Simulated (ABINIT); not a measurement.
# GdZn: single-point calculation

System: GdZn (Pm-3m, 2 atoms in the cell).
Method: Kohn-Sham DFT of a periodic cell, LDA, JTH PAW LDA v2.0, spin-polarised (ABINIT 10.8.3).

The structure derives from an entry of the Crystallography Open Database.

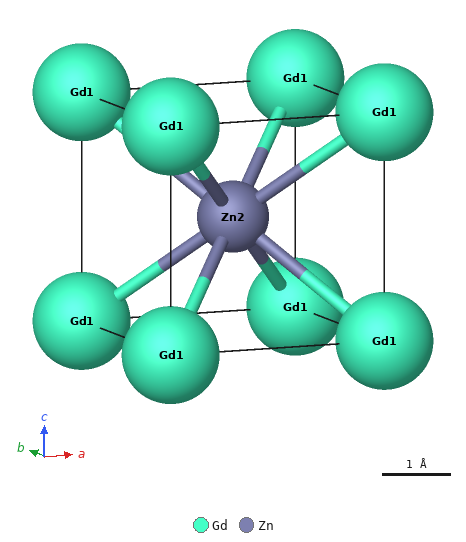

Fig. 1: The structure as given in the input (ball-and-stick view of the cell of the calculation, seen slightly off an axis; atoms are numbered from 1 in the order of the input). An atom can appear more than once, as a periodic image.

### Input file
```
# Pseudopotentials
pp_dirpath "./"
pseudos "Gd.LDA_PW-JTH.xml, Zn.LDA_PW-JTH.xml"

# Structure
acell 6.5234921287 6.5234921287 6.5234921287
rprim
     1.0000000000     0.0000000000     0.0000000000
     0.0000000000     1.0000000000     0.0000000000
     0.0000000000     0.0000000000     1.0000000000
ntypat 2
znucl 64 30
natom 2
typat 1 2
xcart
     0.0000000000     0.0000000000     0.0000000000
     1.7260416850     1.7260416850     1.7260416850 Angstrom
chkprim 0
chksymtnons 0
tolsym 1.0e-6

# Plane-wave basis
ecut 22.0
pawecutdg 44.0

# k points
kptopt 1
ngkpt 5 5 5
nshiftk 1
shiftk 0.0 0.0 0.0

# Exchange and correlation
ixc 7

# Bands and occupations
nband 24
occopt 3
tsmear 0.05 eV

# Spin
nsppol 2
spinat
     0.0000000000     0.0000000000     7.0000000000
     0.0000000000     0.0000000000     0.0000000000

# SCF cycle
nstep 100
tolvrs 1.0e-9

# Output
iomode 3
prtwf 0
prtden 0
prteig 0
prtebands 0
```

Run as:
```bash
abinit run.abi > log 2>&1
```

### Output
```
.Version 10.8.3 of ABINIT
 Symmetries : space group Pm -3 m (#221); Bravais cP (primitive cubic)
================================================================================
 Values of the parameters that define the memory need of the present run
     intxc =       0    ionmov =       0      iscf =      17    lmnmax =      32
     lnmax =       8     mgfft =      30  mpssoang =       4    mqgrid =    3001
     natom =       2  nloc_mem =       2    nspden =       2   nspinor =       1
    nsppol =       2      nsym =      48    n1xccc =       1    ntypat =       2
    occopt =       3   xclevel =       1
       mpw =        1378          nfft =       27000          nkpt =          10
 PAW method is used; the additional fine FFT grid is defined by:
   mgfftf=        40    nfftf =     64000
================================================================================
================================================================================

--------------------------------------------------------------------------------
------------- Echo of variables that govern the present computation ------------
--------------------------------------------------------------------------------
 -outvars: echo values of preprocessed input variables --------
            acell      6.5234921287E+00  6.5234921287E+00  6.5234921287E+00 Bohr
              amu      1.57250000E+02  6.53900000E+01
          chkprim           0
      chksymtnons           0
             ecut      2.20000000E+01 Hartree
              ixc           7
         kptrlatt        5    0    0      0    5    0      0    0    5
          kptrlen      3.26174606E+01
            natom           2
            nband          24
            ngfft          30      30      30
          ngfftdg          40      40      40
             nkpt          10
           nspden           2
           nsppol           2
            nstep         100
             nsym          48
           ntypat           2
           occopt           3
        pawecutdg      4.40000000E+01 Hartree
           prtden           0
        prtebands           0
           prteig           0
            prtwf           0
          spgroup         221
           spinat      0.0000000000E+00  0.0000000000E+00  7.0000000000E+00
                       0.0000000000E+00  0.0000000000E+00  0.0000000000E+00
           tolsym      1.00000000E-06
           tolvrs      1.00000000E-09
           tsmear      1.83746611E-03 Hartree
            typat      1  2
           useylm           1
           xangst      0.0000000000E+00  0.0000000000E+00  0.0000000000E+00
                       1.7260416838E+00  1.7260416838E+00  1.7260416838E+00
            xcart      0.0000000000E+00  0.0000000000E+00  0.0000000000E+00
                       3.2617460644E+00  3.2617460644E+00  3.2617460644E+00
             xred      0.0000000000E+00  0.0000000000E+00  0.0000000000E+00
                       5.0000000000E-01  5.0000000000E-01  5.0000000000E-01
            znucl       64.00000   30.00000

================================================================================

 chkinp: Checking input parameters for consistency.

================================================================================
== DATASET  1 ==================================================================

--- !DatasetInfo
iteration_state: {dtset: 1, }
dimensions: {natom: 2, nkpt: 10, mband: 24, nsppol: 2, nspinor: 1, nspden: 2, mpw: 1378, }
cutoff_energies: {ecut:  22.0, pawecutdg:  44.0, }
electrons: {nelect:   3.00000000E+01, charge:   0.00000000E+00, occopt:   3.00000000E+00, tsmear:   1.83746611E-03, }
meta: {optdriver: 0, ionmov: 0, optcell: 0, iscf: 17, paral_kgb: 0, }
...

 Exchange-correlation functional for the present dataset will be:
  LDA: Perdew-Wang 92 LSD fit to Ceperley-Alder data - ixc=7
  J.P.Perdew and Y.Wang, PRB 45, 13244 (1992)

 Real(R)+Recip(G) space primitive vectors, cartesian coordinates (Bohr,Bohr^-1):
 R(1)=  6.5234921  0.0000000  0.0000000  G(1)=  0.1532921  0.0000000  0.0000000
 R(2)=  0.0000000  6.5234921  0.0000000  G(2)=  0.0000000  0.1532921  0.0000000
 R(3)=  0.0000000  0.0000000  6.5234921  G(3)=  0.0000000  0.0000000  0.1532921
 Unit cell volume ucvol=  2.7761340E+02 bohr^3
 Angles (23,13,12)=  9.00000000E+01  9.00000000E+01  9.00000000E+01 degrees

 Coarse grid specifications (used for wave-functions):

 getcut: wavevector=  0.0000  0.0000  0.0000  ngfft=  30  30  30
         ecut(hartree)=     22.000   => boxcut(ratio)=   2.17803

 Fine grid specifications (used for densities):

 getcut: wavevector=  0.0000  0.0000  0.0000  ngfft=  40  40  40
         ecut(hartree)=     44.000   => boxcut(ratio)=   2.05347

--- Pseudopotential description ------------------------------------------------
- pspini: atom type   1  psp file is ./Gd.LDA_PW-JTH.xml
 Pseudopotential format is: paw10
 basis_size (lnmax)=  8 (lmn_size= 32), orbitals=   0   0   1   1   2   2   3   3
 Spheres core radius: rc_sph= 2.51208759
 Shapefunction is SIN type: shapef(r)=[sin(pi*r/rshp)/(pi*r/rshp)]**2
 Radius for shape functions =  2.31972311
 Compensation charge density is not taken into account in XC energy/potential

- pspini: atom type   2  psp file is ./Zn.LDA_PW-JTH.xml
 Pseudopotential format is: paw10
 basis_size (lnmax)=  6 (lmn_size= 18), orbitals=   0   0   1   1   2   2
 Spheres core radius: rc_sph= 2.30769763
 Shapefunction is SIN type: shapef(r)=[sin(pi*r/rshp)/(pi*r/rshp)]**2
 Radius for shape functions =  1.80965103
 Compensation charge density is not taken into account in XC energy/potential

   2.68464123E+03                                ecore*ucvol(ha*bohr**3)
--------------------------------------------------------------------------------

================================================================================

--- !BeginCycle
iteration_state: {dtset: 1, }
solver: {iscf: 17, nstep: 100, nline: 4, wfoptalg: 10, }
tolerances: {tolvrs: 1.00E-09, }
...

     iter   Etot(hartree)      deltaE(h)  residm     nres2   difmagsph maxmagsph
 ETOT  1  -183.25549136491    -1.833E+02 4.671E+00 7.517E+02 5.939E-01 5.939E-01
 ETOT  2  -203.95493475030    -2.070E+01 7.475E+00 5.399E+03 2.570E-01 3.369E-01
 ETOT  3  -183.23640365475     2.072E+01 1.862E+01 1.420E+03 5.132E-01 5.316E-01
 ETOT  4  -177.80164131419     5.435E+00 1.707E+00 4.383E+02 2.167E+00 2.175E+00
 ETOT  5  -177.23086579501     5.708E-01 1.015E+00 3.941E+01 4.091E+00 6.267E+00
 ETOT  6  -177.45179633314    -2.209E-01 3.790E-01 1.408E+02 2.298E+00 3.969E+00
 ETOT  7  -177.32290419394     1.289E-01 4.709E-01 5.070E+01 1.462E+00 5.431E+00
 ETOT  8  -177.33148019195    -8.576E-03 1.389E-02 5.032E+01 1.614E-02 5.415E+00
 ETOT  9  -177.46703815734    -1.356E-01 4.639E-02 1.059E+02 1.235E+00 4.180E+00
 ETOT 10  -177.38840897831     7.863E-02 2.151E-01 4.894E+00 2.816E+00 6.997E+00
 ETOT 11  -177.42463423063    -3.623E-02 2.955E-02 4.824E+00 2.786E-02 6.969E+00
 ETOT 12  -177.41266860573     1.197E-02 1.742E-02 2.269E+00 4.385E-02 7.013E+00
 ETOT 13  -177.40979581720     2.873E-03 8.896E-03 2.401E+00 1.213E-02 7.025E+00
 ETOT 14  -177.41130514268    -1.509E-03 3.111E-03 2.089E+00 1.279E-02 7.038E+00
 ETOT 15  -177.40029169628     1.101E-02 1.460E-02 9.255E-01 3.610E-02 7.074E+00
 ETOT 16  -177.40284371711    -2.552E-03 6.627E-03 1.574E+00 2.711E-02 7.047E+00
 ETOT 17  -177.39288139631     9.962E-03 4.013E-02 1.835E-01 2.443E-02 7.071E+00
 ETOT 18  -177.39350868637    -6.273E-04 6.556E-03 2.991E-01 6.453E-02 7.007E+00
 ETOT 19  -177.39373568400    -2.270E-04 1.215E-02 1.170E-01 7.687E-02 7.084E+00
 ETOT 20  -177.39314835008     5.873E-04 3.900E-03 1.813E-02 1.839E-02 7.065E+00
 ETOT 21  -177.39329321153    -1.449E-04 5.863E-04 3.743E-03 1.004E-02 7.075E+00
 ETOT 22  -177.39328865958     4.552E-06 5.135E-05 1.276E-03 5.253E-03 7.070E+00
 ETOT 23  -177.39329914242    -1.048E-05 4.503E-05 1.253E-03 1.418E-03 7.069E+00
 ETOT 24  -177.39329590523     3.237E-06 1.295E-05 3.577E-04 1.406E-03 7.070E+00
 ETOT 25  -177.39329478981     1.115E-06 1.373E-05 4.648E-05 1.219E-03 7.071E+00
 ETOT 26  -177.39329495154    -1.617E-07 2.333E-06 9.232E-06 4.177E-04 7.072E+00
 ETOT 27  -177.39329489022     6.132E-08 9.824E-07 4.248E-07 3.970E-04 7.072E+00
 ETOT 28  -177.39329490364    -1.341E-08 8.542E-07 4.645E-07 2.857E-05 7.072E+00
 ETOT 29  -177.39329490469    -1.053E-09 4.197E-07 6.322E-08 3.223E-05 7.072E+00
 ETOT 30  -177.39329490515    -4.564E-10 1.369E-06 2.168E-09 5.645E-06 7.072E+00
 ETOT 31  -177.39329490516    -1.796E-11 4.387E-07 6.995E-10 2.138E-06 7.072E+00

 At SCF step   31       nres2   =  6.99E-10 < tolvrs=  1.00E-09 =>converged.

 Cartesian components of stress tensor (hartree/bohr^3)
  sigma(1 1)= -5.44319349E-05  sigma(3 2)=  0.00000000E+00
  sigma(2 2)= -5.44319349E-05  sigma(3 1)=  0.00000000E+00
  sigma(3 3)= -5.44319349E-05  sigma(2 1)=  0.00000000E+00

--- !ResultsGS
iteration_state: {dtset: 1, }
comment   : Summary of ground state results
lattice_vectors:
- [  6.5234921,   0.0000000,   0.0000000, ]
- [  0.0000000,   6.5234921,   0.0000000, ]
- [  0.0000000,   0.0000000,   6.5234921, ]
lattice_lengths: [   6.52349,    6.52349,    6.52349, ]
lattice_angles: [ 90.000,  90.000,  90.000, ] # degrees, (23, 13, 12)
lattice_volume:   2.7761340E+02
convergence: {deltae: -1.796E-11, res2:  6.995E-10, residm:  4.387E-07, diffor: null, }
etotal    :  -1.77393295E+02
entropy   :   0.00000000E+00
fermie    :   2.23797263E-01
cartesian_stress_tensor: # hartree/bohr^3
- [ -5.44319349E-05,   0.00000000E+00,   0.00000000E+00, ]
- [  0.00000000E+00,  -5.44319349E-05,   0.00000000E+00, ]
- [  0.00000000E+00,   0.00000000E+00,  -5.44319349E-05, ]
pressure_GPa:   1.6014E+00
xred      :
- [  0.0000E+00,   0.0000E+00,   0.0000E+00, Gd]
- [  5.0000E-01,   5.0000E-01,   5.0000E-01, Zn]
cartesian_forces: # hartree/bohr
- [ -0.00000000E+00,  -0.00000000E+00,  -0.00000000E+00, ]
- [ -0.00000000E+00,  -0.00000000E+00,  -0.00000000E+00, ]
force_length_stats: {min:   0.00000000E+00, max:   0.00000000E+00, mean:   0.00000000E+00, }
...

 Integrated electronic and magnetization densities in atomic spheres:
 ------------------------------------------------------------------------------------------------------------
 Radius=ratsph(iatom), smearing ratsm=  0.0000. Diff(up-dn)=approximate z local magnetic moment.
    Atom    Radius    up_density   dn_density  Total(up+dn)  Diff(up-dn)
    1 Gd   2.51209    11.330337     4.258319     15.588656     7.072018
    2 Zn   2.30770     5.435396     5.416173     10.851569     0.019223
 ------------------------------------------------------------------------------------------------------------
  Sum:                16.765733     9.674492     26.440225     7.091241
 Total magnetization (from the atomic spheres):                7.091241
 Total magnetization (exact up - dn):                          7.399812

================================================================================

 ----iterations are completed or convergence reached----

 Mean square residual over all n,k,spin=   12.470E-10; max=  43.869E-08
 reduced coordinates (array xred) for    2 atoms
       0.000000000000      0.000000000000      0.000000000000
       0.500000000000      0.500000000000      0.500000000000
 rms dE/dt=  0.0000E+00; max dE/dt=  0.0000E+00; dE/dt below (all hartree)
    1       0.000000000000      0.000000000000      0.000000000000
    2       0.000000000000      0.000000000000      0.000000000000

 cartesian coordinates (angstrom) at end:
    1      0.00000000000000     0.00000000000000     0.00000000000000
    2      1.72604168383560     1.72604168383560     1.72604168383560

 cartesian forces (hartree/bohr) at end:
    1     -0.00000000000000    -0.00000000000000    -0.00000000000000
    2     -0.00000000000000    -0.00000000000000    -0.00000000000000
 frms,max,avg= 0.0000000E+00 0.0000000E+00   0.000E+00  0.000E+00  0.000E+00 h/b

 cartesian forces (eV/Angstrom) at end:
    1     -0.00000000000000    -0.00000000000000    -0.00000000000000
    2     -0.00000000000000    -0.00000000000000    -0.00000000000000
 frms,max,avg= 0.0000000E+00 0.0000000E+00   0.000E+00  0.000E+00  0.000E+00 e/A
 length scales=  6.523492128700  6.523492128700  6.523492128700 bohr
              =  3.452083367671  3.452083367671  3.452083367671 angstroms
 Fermi (or HOMO) energy (hartree) =   0.22380   Average Vxc (hartree)=  -0.40092
 Magnetization (Bohr magneton)=  7.39979980E+00
 Total spin up =  1.86998999E+01   Total spin down =  1.13001001E+01
 Eigenvalues (hartree) for nkpt=  10  k points, SPIN UP:
 kpt#   1, nband= 24, wtk=  0.00800, kpt=  0.0000  0.0000  0.0000 (reduced coord)
  -1.42234   -0.58505   -0.58505   -0.58505   -0.05401   -0.04898   -0.04898   -0.03903
  -0.03903   -0.03903    0.07171    0.07171    0.07171    0.07192    0.07192    0.07192
   0.07368    0.20355    0.20355    0.40150    0.40150    0.40150    0.42281    0.42281
      occupation numbers for kpt#   1
   1.00000    1.00000    1.00000    1.00000    1.00000    1.00000    1.00000    1.00000
   1.00000    1.00000    1.00000    1.00000    1.00000    1.00000    1.00000    1.00000
   1.00000    0.99998    0.99998    0.00000    0.00000    0.00000    0.00000    0.00000
 prteigrs : prtvol=0 or 1, do not print more k-points.

 Eigenvalues (hartree) for nkpt=  10  k points, SPIN DOWN:
 kpt#   1, nband= 24, wtk=  0.00800, kpt=  0.0000  0.0000  0.0000 (reduced coord)
  -1.31194   -0.50000   -0.50000   -0.50000   -0.04734   -0.04734   -0.04027   -0.03843
  -0.03843   -0.03843    0.23534    0.23534    0.25085    0.25085    0.25085    0.25159
   0.25159    0.25159    0.25689    0.44392    0.44392    0.44545    0.44546    0.44546
      occupation numbers for kpt#   1
   1.00000    1.00000    1.00000    1.00000    1.00000    1.00000    1.00000    1.00000
   1.00000    1.00000    0.00186    0.00186    0.00000    0.00000    0.00000    0.00000
   0.00000    0.00000    0.00000    0.00000    0.00000    0.00000    0.00000    0.00000
 prteigrs : prtvol=0 or 1, do not print more k-points.

--- !EnergyTerms
iteration_state     : {dtset: 1, }
comment             : Components of total free energy in Hartree
kinetic             :  1.84121117386173E+01
hartree             :  3.75260978972354E+01
xc                  : -7.63502608551022E+00
Ewald energy        : -1.28327859252184E+02
psp_core            :  9.67043095242018E+00
local_psp           : -1.08617502083256E+02
PAW spherical_terms :  1.57887047772485E+00
internal            : -1.77392876354953E+02
'-kT*entropy'       : -4.34344269190188E-04
total_energy        : -1.77393310699222E+02
total_energy_eV     : -4.82711789488984E+03
...

--- !EnergyTermsDC
iteration_state     : {dtset: 1, }
comment             : '"Double-counting" decomposition of free energy'
band_energy         : -5.28447736130973E+00
Ewald energy        : -1.28327859252184E+02
psp_core            :  9.67043095242018E+00
xc_dc               : -3.53212824313515E+01
PAW spherical_terms : -1.81296724684701E+01
internal            : -1.77392860560895E+02
'-kT*entropy'       : -4.34344269190188E-04
total_energy_dc     : -1.77393294905164E+02
total_energy_dc_eV  : -4.82711746511163E+03
...

--- !EnergyTermsWithPAWCore
iteration_state     : {dtset: 1, }
comment             : 'Components of total free energy, including PAW core contributions'
Total energy        : -1.30575052389633E+04
Total energy DC     : -1.30575052231693E+04
Total energy (eV)   : -3.55312818466352E+05
Total energy DC (eV): -3.55312818036574E+05
...

 Cartesian components of stress tensor (hartree/bohr^3)
  sigma(1 1)= -5.44319349E-05  sigma(3 2)=  0.00000000E+00
  sigma(2 2)= -5.44319349E-05  sigma(3 1)=  0.00000000E+00
  sigma(3 3)= -5.44319349E-05  sigma(2 1)=  0.00000000E+00

-Cartesian components of stress tensor (GPa)         [Pressure=  1.6014E+00 GPa]
- sigma(1 1)= -1.60144282E+00  sigma(3 2)=  0.00000000E+00
- sigma(2 2)= -1.60144282E+00  sigma(3 1)=  0.00000000E+00
- sigma(3 3)= -1.60144282E+00  sigma(2 1)=  0.00000000E+00

== END DATASET(S) ==============================================================
================================================================================

 -outvars: echo values of variables after computation  --------
            acell      6.5234921287E+00  6.5234921287E+00  6.5234921287E+00 Bohr
           etotal     -1.7739329491E+02
            fcart     -0.0000000000E+00 -0.0000000000E+00 -0.0000000000E+00
                      -0.0000000000E+00 -0.0000000000E+00 -0.0000000000E+00
           strten     -5.4431934943E-05 -5.4431934943E-05 -5.4431934943E-05
                       0.0000000000E+00  0.0000000000E+00  0.0000000000E+00
           xangst      0.0000000000E+00  0.0000000000E+00  0.0000000000E+00
                       1.7260416838E+00  1.7260416838E+00  1.7260416838E+00
             xred      0.0000000000E+00  0.0000000000E+00  0.0000000000E+00
                       5.0000000000E-01  5.0000000000E-01  5.0000000000E-01
 Calculation completed.
```

### Results in brief

```tsv
quantity	value
outcome	converged
space group (tolerance 0.01 Å)	Pm-3m (221)
electrons treated	30
free energy	−4827.1175 eV
Fermi energy	6.090 eV
gap on the k-point mesh	none (metallic)
net moment of the cell	7.40 μB
pressure	1.60 GPa
largest force (length of the vector)	under 0.001 eV/Å
hardware	1 thread of Arm Neoverse V1, 112 GiB of memory available, shared host
wall time	59 s
peak memory	0.12 GiB
```
